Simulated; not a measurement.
# Bi2O3 (P-3m1): a series of runs

Runs on Bi2O3. Level: PBEsol. Tasks: single point, equation of state.

Program: an electronic-structure code. These are calculated values, not measurements. Logs are shortened: lines on timing, memory, paths and dates and some standing lists are left out, and cuts for length are marked.

### Step 1. The structure

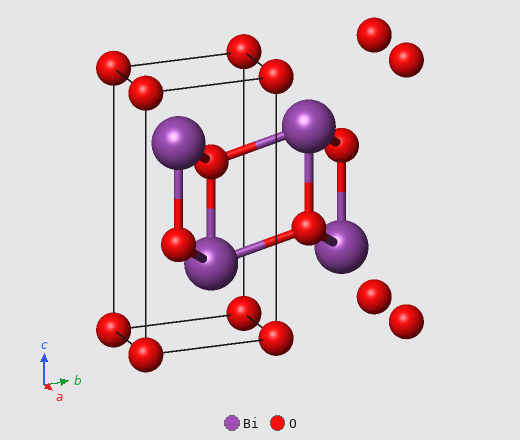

The structure, seen slightly off an axis (bismuth purple, oxygen red).

Measurements of this composition are mostly on another form, of space group No. 14.

### Step 2. Single point, PBEsol, 14.33 Å³/atom (volume scaled by 0.94)

The input, input.yaml:

```yaml
crystal:
  lattice:
    - [3.7748577642, 0.0, 0.0]
    - [-1.8874288821, 3.2691227195, 0.0]
    - [0.0, 0.0, 5.8062614238]
  atoms:
    - { symbol: Bi, position: [0.3333333333, 0.6666666667, 0.24351765] }
    - { symbol: Bi, position: [0.6666666667, 0.3333333333, 0.75648235] }
    - { symbol: O, position: [0.0, 0.0, 0.0] }
    - { symbol: O, position: [0.3333333333, 0.6666666667, 0.63151871] }
    - { symbol: O, position: [0.6666666667, 0.3333333333, 0.36848129] }
kpoints:
  mp_grid: { grid: [8, 8, 5] }
scf:
  occupations: { method: fermi_dirac, width: 0.05 }
hamiltonian:
  xc: pbesol
  pseudopotentials: { kind: all_electron, lapw: { basis_error: 0.002 } }
output:
  forces: true
  stress: true
  eigenvalues: true
```

Potentials or basis: all-electron LAPW, scalar-relativistic.

Command:

```console
$ dft run input.yaml --threads 4 --pin off --max-ram 12288MiB --backend cpu --events-out ev --progress --plain --runs-dir out
```

What it wrote:

```text
Warning: RAYON_NUM_THREADS=4 ignored (pool sized by the plan → 4); use --threads N
LAPW: plane waves up to 9.115 Å⁻¹, error target 2.0e-3 eV per atom; small_component_spin mean_spin; O in spheres of 0.987 Å, 8 of its electrons in bands, Dirac shells []; Bi in spheres of 1.265 Å, 47 of its electrons in bands, Dirac shells [] (how accurate: hamiltonian.pseudopotentials.lapw.basis_error, Limitations)
Engine: dft, aarch64-unknown-linux-gnu
Pseudopotentials: kind: all_electron
Pseudopotential: Bi, LAPW, valence charge 47, lapw/all_electron/scalar/gaussian/Bi, Koelling and Harmon's equation, gaussian nucleus
Pseudopotential: O, LAPW, valence charge 8, lapw/all_electron/scalar/gaussian/O, Koelling and Harmon's equation, gaussian nucleus
Functional definition: PBEsol
  exchange = pbesol_x
  correlation = pbesol_c
Crystal: 5 atoms, lattice volume = 71.652 Å³
Basis set: ecut = 316.5600306563984 eV, 929 PW (Γ), exchange–correlation at level 2
Bands: 71, of which v1, the nominal top of the filled ones, is band 59 counted from 1 (58 counted from 0)
Symmetry: 12 space group operations
Space group: P-3m1 (ITA 164), of the structure as read, at distance tolerance 4.2e-5 Å
k-points: 40 of 320
Non-local potential: Bi, projectors of the file, none
Non-local potential: O, projectors of the file, none
Initial density: superposition of atomic densities (chi_scale 0.1, normalization cell, long waves kept (reshape's long-wave potential 0.16 eV rms))
Initial wavefunctions: plane waves of lowest kinetic energy (no species holds an atomic orbital)
Functional: x = pbesol(κ = 0.804, μ = 0.12345679012345678), c = pbesol(β = 0.046)
iter 1 solved again at ethr=9.44e-3 eV; its pass at ethr=1.00e-1 eV (dr2=1.11e1 eV) is discarded
SCF iter   1: F=—  HF=-1177232.020889 eV  |F-HF|=—  |Δ(HF+E_count)|=         —  Δρ=1.07e-1  dr2=1.11e1  ethr=9.44e-3  ⟨swp⟩=2.0  Hψ=16769  notcnv=0
preconditioner: auto → Resta (q_TF=auto, 2.965 Å⁻¹)  ε∞=2.8  [insulator: Δε(μ)=3.186 eV  Ē_g=22.384 eV  σ=0.050 eV  W_gap=1.00  n_scr=34 (ndim 8)  ℏωp=30.4 eV  f_vac=0.063  D(μ)=0.00/eV (n_scr^D=0)  ε∞_Penn≈2.8]
iter 2 solved again at ethr=1.77e-4 eV; its pass at ethr=9.44e-3 eV (dr2=2.09e-1 eV) is discarded
SCF iter   2: F=—  HF=-1177227.384152 eV  |F-HF|=—  |Δ(HF+E_count)|=    4.64e0  Δρ=2.37e-2  dr2=2.09e-1  ethr=1.77e-4  ⟨swp⟩=2.0  Hψ=13982  notcnv=0
SCF iter   3: F=—  HF=-1177226.603766 eV  |F-HF|=—  |Δ(HF+E_count)|=   7.80e-1  Δρ=2.48e-2  dr2=7.08e-1  ethr=1.77e-4  ⟨swp⟩=3.0  Hψ=9053  notcnv=0
SCF iter   4: F=—  HF=-1177226.715725 eV  |F-HF|=—  |Δ(HF+E_count)|=         —  Δρ=2.29e-2  dr2=7.73e-1  ethr=1.77e-4  ⟨swp⟩=3.0  Hψ=8915  notcnv=0
the basis was enlarged: its passes take 277.1 KiB over the memory plan, 4 of 4 planned eigensolver slots
SCF iter   5: F=—  HF=-1177226.479644 eV  |F-HF|=—  |Δ(HF+E_count)|=   2.36e-1  Δρ=6.46e-3  dr2=3.67e-2  ethr=1.77e-4  ⟨swp⟩=2.9  Hψ=8244  notcnv=0
SCF iter   6: F=—  HF=-1177226.462646 eV  |F-HF|=—  |Δ(HF+E_count)|=   1.70e-2  Δρ=1.63e-3  dr2=1.83e-3  ethr=3.11e-5  ⟨swp⟩=2.0  Hψ=8171  notcnv=0
SCF iter   7: F=—  HF=-1177226.461735 eV  |F-HF|=—  |Δ(HF+E_count)|=   9.12e-4  Δρ=6.05e-4  dr2=4.48e-4  ethr=1.55e-6  ⟨swp⟩=3.0  Hψ=8368  notcnv=0
SCF iter   8: F=—  HF=-1177226.461709 eV  |F-HF|=—  |Δ(HF+E_count)|=   2.59e-5  Δρ=1.94e-4  dr2=4.83e-5  ethr=3.80e-7  ⟨swp⟩=2.1  Hψ=8165  notcnv=0
SCF iter   9: F=—  HF=-1177226.461742 eV  |F-HF|=—  |Δ(HF+E_count)|=   3.35e-5  Δρ=1.41e-4  dr2=2.06e-5  ethr=4.09e-8  ⟨swp⟩=3.0  Hψ=8617  notcnv=0
SCF iter  10: F=—  HF=-1177226.461737 eV  |F-HF|=—  |Δ(HF+E_count)|=   5.57e-6  Δρ=3.91e-5  dr2=1.64e-6  ethr=1.75e-8  ⟨swp⟩=2.1  Hψ=8164  notcnv=0
SCF iter  11: F=-1177226.461736 eV  HF=-1177226.461736 eV  |F-HF|=3.91e-8  |Δ(HF+E_count)|=   7.64e-8  Δρ=8.10e-6  dr2=7.26e-8  ethr=1.39e-9  ⟨swp⟩=3.0  Hψ=8216  notcnv=0
SCF 1 converged in 11 iterations: F = -1177226.461736 eV  dr2 = 7.26e-8
SCF converged after 11 iterations
Free energy (F): -1177226.461736 eV
Harris-Foulkes:  -1177226.461736 eV  (|F-HF|=3.91e-8)
Internal energy: -1177226.461736 eV  (E = F + TS)
E sigma→0 (E₀):  -1177226.461736 eV
Entropy (-TS):   -0.000000 eV (-0.000 meV/atom)
Fermi energy:    16.672214 eV
--- Per-component energies (eV) ---
  E_band       = -16127.894124
  E_kinetic    = 1361701.765986
  E_xc         = -21979.654306
  E_electrostatic = -2516948.573416  (all electrons and nuclei)
  E_smearing   = -0.000000  (= −TS)
  E_closure    = 0.000000  (closes the sum)
  E_atoms      = -1177196.421949  (free atoms, spherical and without spin; not in F)
  Σ components = -1177226.461736   (vs F -1177226.461736, Δ=0.00e0)
  Basis errors (estimates in eV, not in F): energy 8.6e-4 per atom: plane waves 7.9e-4 (4.5e-4 summed), levels above the bands 2.6e-116, relativity 9.3e-8, radial functions 7.0e-5, core shells 5.7e-8; eigenvalues (radial functions only) 5.8e-5; not estimated: angular momenta, meshes, grids; target (lapw.basis_error) 2.0e-3; muffin-tin radii O 0.987 Å, Bi 1.265 Å
--- Forces (eV/Å), atoms counted from 1 ---
  atom   1  Bi    -0.00000000     0.00000000    -0.63245573
  atom   2  Bi     0.00000000    -0.00000000     0.63245573
  atom   3  O      0.00000000     0.00000000     0.00000000
  atom   4  O     -0.00000000    -0.00000000     0.02174369
  atom   5  O      0.00000000     0.00000000    -0.02174369
  max |Σ_I F_I| component: 9.25e-18 eV/Å
--- Stress (GPa, compression-positive) ---
        9.620594       0.000000       0.000000
        0.000000       9.620594       0.000000
        0.000000       0.000000       8.918028
  P = ⅓ Tr σ = 9.3864 GPa (93.864 kbar)
--- Band table (eV; the first three rows and the last of 40) ---
  k-point 0: bands = ["-487.7556", "-487.7556", "-487.1658", "-408.5525", "-408.5525", "-408.5525", "-408.5525", "-408.5399", "-408.5399", "-408.5399", "-408.5399", "-408.5349", "-408.5349", "-136.8378", "-136.8378", "-131.9721", "-131.9721", "-131.9711", "-131.9711", "-131.9636", "-131.9636", "-131.9636", "-131.9636", "-131.9565", "-131.9565", "-131.9565", "-131.9565", "-131.9532", "-131.9532", "-75.0676", "-75.0676", "-75.0674", "-75.0674", "-75.0543", "-75.0534", "-6.7760", "-6.5807", "-6.5642", "-6.5642", "-6.5556", "-6.5556", "-6.5359", "-6.5359", "-6.4476", "-6.4476", "-3.9075", "-1.4495", "-1.0267", "5.8966", "8.1152", "11.0016", "11.5553", "11.5553", "13.0011", "13.0011", "13.5121", "13.5121", "13.6330", "15.6165", "18.2093", "20.3181", "20.3181", "20.7172", "20.7172", "21.7793", "25.1850", "26.7428", "26.7428", "26.8326", "29.4035", "29.5027"]
  k-point 1: bands = ["-487.7556", "-487.7556", "-487.1658", "-408.5525", "-408.5525", "-408.5525", "-408.5525", "-408.5399", "-408.5399", "-408.5399", "-408.5399", "-408.5349", "-408.5349", "-136.8378", "-136.8378", "-131.9721", "-131.9721", "-131.9711", "-131.9711", "-131.9636", "-131.9636", "-131.9636", "-131.9636", "-131.9565", "-131.9565", "-131.9565", "-131.9565", "-131.9532", "-131.9532", "-75.0675", "-75.0675", "-75.0674", "-75.0674", "-75.0543", "-75.0535", "-6.7684", "-6.5830", "-6.5752", "-6.5752", "-6.5582", "-6.5582", "-6.5181", "-6.5181", "-6.4517", "-6.4517", "-3.8535", "-1.7209", "-0.8554", "6.0161", "8.0638", "11.0688", "11.5728", "11.5728", "12.9841", "12.9841", "13.5310", "13.5310", "13.7905", "15.5773", "17.8442", "19.6259", "19.6259", "21.2997", "21.5061", "21.5061", "25.6135", "26.8042", "26.8042", "27.1422", "28.5398", "30.5316"]
  k-point 2: bands = ["-487.7556", "-487.7556", "-487.1658", "-408.5525", "-408.5525", "-408.5525", "-408.5525", "-408.5399", "-408.5399", "-408.5399", "-408.5399", "-408.5349", "-408.5349", "-136.8378", "-136.8378", "-131.9721", "-131.9721", "-131.9711", "-131.9711", "-131.9636", "-131.9636", "-131.9636", "-131.9636", "-131.9565", "-131.9565", "-131.9565", "-131.9565", "-131.9532", "-131.9532", "-75.0675", "-75.0675", "-75.0674", "-75.0674", "-75.0541", "-75.0537", "-6.7551", "-6.5876", "-6.5821", "-6.5821", "-6.5665", "-6.5665", "-6.4893", "-6.4893", "-6.4653", "-6.4653", "-3.7508", "-2.0387", "-0.7138", "6.2258", "7.9531", "11.2225", "11.6020", "11.6020", "12.9552", "12.9552", "13.5632", "13.5632", "14.1545", "15.2796", "17.3739", "19.1226", "19.1226", "20.8023", "22.1809", "22.1809", "25.7503", "26.9090", "26.9090", "27.5740", "28.0203", "30.2412"]
  k-point 39: bands = ["-487.7556", "-487.7556", "-487.1658", "-408.5525", "-408.5525", "-408.5525", "-408.5525", "-408.5399", "-408.5399", "-408.5399", "-408.5399", "-408.5349", "-408.5349", "-136.8378", "-136.8378", "-131.9721", "-131.9721", "-131.9711", "-131.9711", "-131.9636", "-131.9636", "-131.9636", "-131.9636", "-131.9565", "-131.9565", "-131.9565", "-131.9565", "-131.9532", "-131.9532", "-75.0678", "-75.0677", "-75.0677", "-75.0676", "-75.0539", "-75.0538", "-6.7998", "-6.7746", "-6.5782", "-6.5590", "-6.5407", "-6.5121", "-6.5041", "-6.4907", "-6.4650", "-6.4591", "-2.0879", "-1.7499", "-0.6206", "4.9498", "5.4942", "9.3100", "11.2644", "11.5872", "12.1182", "12.5330", "12.9453", "13.9485", "14.9527", "15.4648", "19.0969", "20.1550", "20.3516", "21.2113", "21.8007", "22.0474", "24.9617", "26.6689", "27.4945", "27.8495", "30.5025", "30.8111"]
```

It took 17 s on 4 threads of Arm Neoverse V1, shared host; peak memory 0.66 GiB.

Results:

- Free energy: -1177226.4617 eV
- Pressure: 9.4 GPa
- Largest force: 0.632 eV/Å
- Band gap on the k mesh: 1.26 eV, indirect (least direct gap 1.71 eV)

Caveat: spin-orbit coupling is left out, which moves the levels of the heavy elements; an odd mesh through Γ misses points on the zone boundary, where band edges often lie.

### Step 3. Single point, PBEsol, 14.64 Å³/atom (volume scaled by 0.96)

input.yaml: that of step 2 with these lines changed.

```diff
@@ -2,5 +2,5 @@
   lattice:
-    - [3.7748577642, 0.0, 0.0]
-    - [-1.8874288821, 3.2691227195, 0.0]
-    - [0.0, 0.0, 5.8062614238]
+    - [3.8014421455, 0.0, 0.0]
+    - [-1.9007210727, 3.292145469, 0.0]
+    - [0.0, 0.0, 5.8471519359]
   atoms:
```

Potentials or basis: all-electron LAPW, scalar-relativistic.

Command:

```console
$ dft run input.yaml --threads 4 --pin off --max-ram 12288MiB --backend cpu --events-out ev --progress --plain --runs-dir out
```

Run time: 17 s. Hardware: 4 threads of Arm Neoverse V1, shared host; peak memory 0.66 GiB.

The run converged. Its results:

* Free energy: -1177226.5331 eV
* Pressure: 5.7 GPa
* Largest force: 0.431 eV/Å
* Band gap on the k mesh: 1.25 eV, indirect (least direct gap 1.70 eV)

Caveat: spin-orbit coupling is left out, which moves the levels of the heavy elements; an odd mesh through Γ misses points on the zone boundary, where band edges often lie.

### Step 4. Single point, PBEsol, 14.94 Å³/atom (volume scaled by 0.98)

input.yaml: that of step 3 with these lines changed.

```diff
@@ -2,5 +2,5 @@
   lattice:
-    - [3.8014421455, 0.0, 0.0]
-    - [-1.9007210727, 3.292145469, 0.0]
-    - [0.0, 0.0, 5.8471519359]
+    - [3.8276598163, 0.0, 0.0]
+    - [-1.9138299082, 3.314850638, 0.0]
+    - [0.0, 0.0, 5.887478396]
   atoms:
```

Command:

```console
$ dft run input.yaml --threads 4 --pin off --max-ram 12288MiB --backend cpu --events-out ev --progress --plain --runs-dir out
```

It took 17 s on 4 threads of Arm Neoverse V1, shared host; peak memory 0.67 GiB.

Results (log left out):

| Property | Result |
| --- | --- |
| Free energy | -1177226.5712 eV |
| Pressure | 2.4 GPa |
| Largest force | 0.245 eV/Å |
| Band gap on the k mesh | 1.25 eV, indirect (least direct gap 1.69 eV) |

Caveat: spin-orbit coupling is left out, which moves the levels of the heavy elements; an odd mesh through Γ misses points on the zone boundary, where band edges often lie.

### Step 5. Single point, PBEsol, 15.25 Å³/atom

input.yaml: that of step 4 with these lines changed.

```diff
@@ -2,5 +2,5 @@
   lattice:
-    - [3.8276598163, 0.0, 0.0]
-    - [-1.9138299082, 3.314850638, 0.0]
-    - [0.0, 0.0, 5.887478396]
+    - [3.8535231672, 0.0, 0.0]
+    - [-1.9267615836, 3.3372489569, 0.0]
+    - [0.0, 0.0, 5.9272598622]
   atoms:
```

Command:

```console
$ dft run input.yaml --threads 4 --pin off --max-ram 12288MiB --backend cpu --events-out ev --progress --plain --runs-dir out
```

Wall time 17 s (4 threads of Arm Neoverse V1, shared host); peak memory 0.66 GiB.

It converged, with:

| Quantity | Value |
| --- | --- |
| Free energy | -1177226.5796 eV |
| Pressure | -0.6 GPa |
| Largest force | 0.073 eV/Å |
| Band gap on the k mesh | 1.24 eV, indirect (least direct gap 1.68 eV) |

Caveat: spin-orbit coupling is left out, which moves the levels of the heavy elements; an odd mesh through Γ misses points on the zone boundary, where band edges often lie.

### Step 6. Single point, PBEsol, 15.55 Å³/atom (volume scaled by 1.02)

input.yaml: that of step 5 with these lines changed.

```diff
@@ -2,5 +2,5 @@
   lattice:
-    - [3.8535231672, 0.0, 0.0]
-    - [-1.9267615836, 3.3372489569, 0.0]
-    - [0.0, 0.0, 5.9272598622]
+    - [3.8790439319, 0.0, 0.0]
+    - [-1.939521966, 3.3593505875, 0.0]
+    - [0.0, 0.0, 5.9665143828]
   atoms:
```

Potentials or basis: all-electron LAPW, scalar-relativistic.

Command:

```console
$ dft run input.yaml --threads 4 --pin off --max-ram 12288MiB --backend cpu --events-out ev --progress --plain --runs-dir out
```

Wall time 17 s (4 threads of Arm Neoverse V1, shared host); peak memory 0.66 GiB.

The run converged. Its results:

| Property | Result |
| --- | --- |
| Free energy | -1177226.5612 eV |
| Pressure | -3.2 GPa |
| Largest force | 0.087 eV/Å |
| Band gap on the k mesh | 1.23 eV, indirect (least direct gap 1.67 eV) |

Caveat: spin-orbit coupling is left out, which moves the levels of the heavy elements; an odd mesh through Γ misses points on the zone boundary, where band edges often lie.

### Step 7. Single point, PBEsol, 15.85 Å³/atom (volume scaled by 1.04)

input.yaml: that of step 6 with these lines changed.

```diff
@@ -2,5 +2,5 @@
   lattice:
-    - [3.8790439319, 0.0, 0.0]
-    - [-1.939521966, 3.3593505875, 0.0]
-    - [0.0, 0.0, 5.9665143828]
+    - [3.9042332347, 0.0, 0.0]
+    - [-1.9521166173, 3.3811651636, 0.0]
+    - [0.0, 0.0, 6.0052590683]
   atoms:
```

Command:

```console
$ dft run input.yaml --threads 4 --pin off --max-ram 12288MiB --backend cpu --events-out ev --progress --plain --runs-dir out
```

Wall time 17 s (4 threads of Arm Neoverse V1, shared host); peak memory 0.67 GiB.

Results (log left out):

* Free energy: -1177226.5190 eV
* Pressure: -5.6 GPa
* Largest force: 0.235 eV/Å
* Band gap on the k mesh: 1.22 eV, indirect (least direct gap 1.65 eV)

Caveat: spin-orbit coupling is left out, which moves the levels of the heavy elements; an odd mesh through Γ misses points on the zone boundary, where band edges often lie.

### Step 8. Single point, PBEsol, 16.16 Å³/atom (volume scaled by 1.06)

input.yaml: that of step 7 with these lines changed.

```diff
@@ -2,5 +2,5 @@
   lattice:
-    - [3.9042332347, 0.0, 0.0]
-    - [-1.9521166173, 3.3811651636, 0.0]
-    - [0.0, 0.0, 6.0052590683]
+    - [3.9291016328, 0.0, 0.0]
+    - [-1.9645508164, 3.4027018281, 0.0]
+    - [0.0, 0.0, 6.0435101573]
   atoms:
```

Command:

```console
$ dft run input.yaml --threads 4 --pin off --max-ram 12288MiB --backend cpu --events-out ev --progress --plain --runs-dir out
```

Run time: 16 s. Hardware: 4 threads of Arm Neoverse V1, shared host; peak memory 0.65 GiB.

Results (log left out):

| Item | Value |
| --- | --- |
| Free energy | -1177226.4555 eV |
| Pressure | -7.7 GPa |
| Largest force | 0.372 eV/Å |
| Band gap on the k mesh | 1.20 eV, indirect (least direct gap 1.64 eV) |

Caveat: spin-orbit coupling is left out, which moves the levels of the heavy elements; an odd mesh through Γ misses points on the zone boundary, where band edges often lie.

### Step 9. Equation of state, PBEsol

Potentials or basis: all-electron LAPW, scalar-relativistic.

No new run: the results of the series are fitted here.

What came out:

```
Equilibrium volume                        : 15.18 Å³/atom
Bulk modulus at fixed shape and positions : 143 GPa
Pressure derivative of the bulk modulus   : 4.5
```

Energy against volume, from the lowest point:
| volume (Å³/atom) | energy (meV/atom) |
| --- | --- |
| 14.330 | 23.56 |
| 14.635 | 9.29 |
| 14.940 | 1.67 |
| 15.245 | 0.00 |
| 15.550 | 3.67 |
| 15.855 | 12.11 |
| 16.160 | 24.82 |

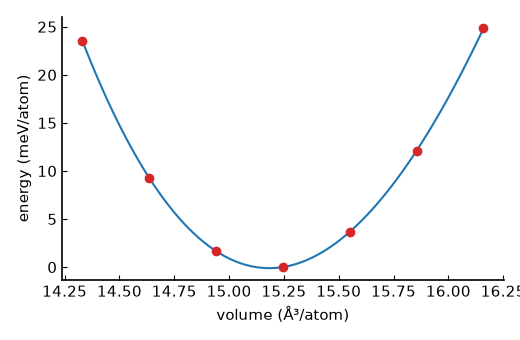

E(V) and its fit.

Caveat: the cell was scaled at fixed shape and fractional positions, which overstates the stiffness of a crystal with free parameters, most of all of layers and chains; spin-orbit coupling is left out, which moves the levels of the heavy elements.
